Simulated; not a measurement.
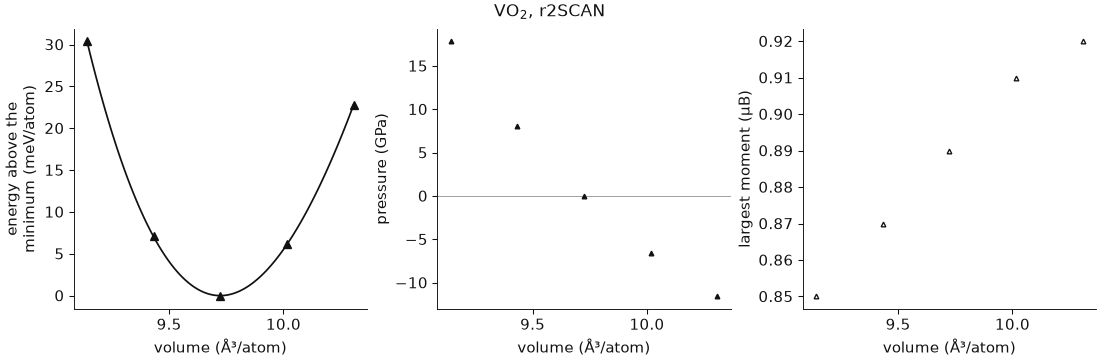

How it was computed, with an electronic-structure code: third-order Birch-Murnaghan fit to density functional energies at scaled volumes of the given relaxed cell, shape and atoms relaxed at each volume (as far as symmetry leaves them free); energies count from the fitted minimum; plane waves with PAW datasets, Γ-centred k mesh. Level: r2SCAN, collinear spin. The state reached is ferromagnetic.

wave cutoff 500 eV; k mesh 8×8×12; occupations Gaussian; smearing width 0.1 eV.

Cell as given: a = 4.541 Å, b = 4.541 Å, c = 2.830 Å, α = 90.00°, β = 90.00°, γ = 90.00°; 6 atoms.

Figure. Energy above the minimum, pressure and largest moment against volume for VO₂, space group P4_2/mnm (No. 136).

A third-order Birch–Murnaghan fit gives V0 = 9.72 Å³/atom, B0 = 240 GPa and B′ = 6.3. The energy above the minimum is 30.4 meV/atom at volume 9.141 Å³/atom and 22.8 meV/atom at 10.307 Å³/atom; the lowest computed point is at volume 9.724 Å³/atom (−0.1 meV/atom), and no other minimum shows. The pressure falls from 17.85 GPa at volume 9.141 Å³/atom to −11.59 GPa at 10.307 Å³/atom, and changes sign near 9.72 Å³/atom. The largest moment rises from 0.85 μB at volume 9.141 Å³/atom to 0.92 μB at 10.307 Å³/atom. The solid is metallic at every point.

Limits of the calculation: another magnetic order may lie lower; state may not be the lowest.

Wall time of the runs with 6 atoms in the input, where recorded: r2SCAN fixed-volume relaxation (4 runs), 2.1 to 2.7 min each; r2SCAN cell relaxation, 3.8 min. They ran on 2 threads of Arm Neoverse V2. Launch command: `dft run input.yaml --threads 2 --pin off --max-ram 5120MiB --backend cpu --events-out ev --progress --plain --runs-dir out`. Each time covers all that its run computed. The hosts were shared with other jobs. The program was a development build.
